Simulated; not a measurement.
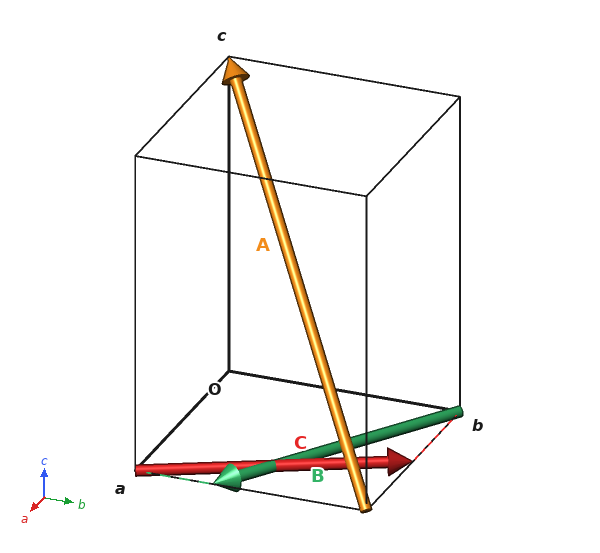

For Na, the input geometry of an electronic-structure calculation (not necessarily at equilibrium): each arrow starts at a corner of the unit cell and ends on its surface; where a tip isn't a corner, dashed lines run from it parallel to the axes. All values are computed from the atomic coordinates in the standard setting (tolerance 0.002 Å).

a = 3.777 Å, b = 3.777 Å, c = 5.275 Å, α = 90.00°, β = 90.00°, γ = 90.00°.

> Index the directions.

Arrow A runs from (1, 1, 0) to (0, 0, 1), so [−1 −1 1]; Arrow B runs from (0, 1, 0) to (1, 1/3, 0), so [3 −2 0]; Arrow C runs from (1, 0, 0) to (1/2, 1, 0), so [−1 2 0].

> How long is the vector ua + vb + wc in each case, and what angles do the directions make?

A 7.506 Å; B 13.617 Å; C 8.445 Å. A–B: 98.0°. A–C: 103.0°. B–C: 150.3°.

Time and hardware: the PBEsol single point behind this needed 11 s on one thread (processor not recorded). The program was a development build.
